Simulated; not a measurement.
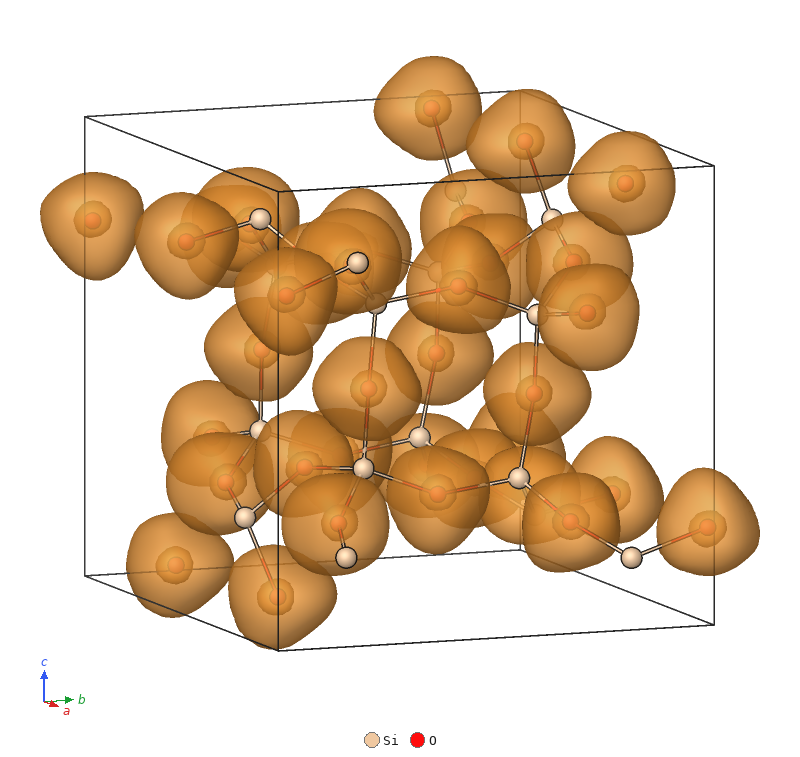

Figure 1: Si₁₆O₃₁ (cell with a defect). Isosurface of the electron localisation function at 0.65 (orange), seen slightly off an axis. Core shells and regions of very low density are left out. Sticks mark near contacts.

PAW files of the earlier set (soft_1).

The calculation used DFT LDA, scalar-relativistic, plane waves, PAW.

In a PAW calculation such maps are meaningful between the atoms, not at the nuclei.

Describe the localisation domains.

The surface consists of one region between bonded Si–Si atoms (shared pairs) and 31 regions on O in which the atom's valence shell and bonds are merged, counted in one cell of 47 atoms. Any copies at cell faces, edges or corners count once.

Values along some short contacts:
Si–O (1.60 Å): the ELF peaks at about 0.85 between the atoms; a polar covalent bond. Si–Si (2.38 Å): the ELF peaks at about 1 between the atoms (localised, covalent bonding).

A run of the LDA relaxation behind this (47 atoms in its input) took 71 s of wall time on 2 threads of Arm Neoverse V1, with a peak memory of 0.64 GiB. The host was shared, and the program was a development build.
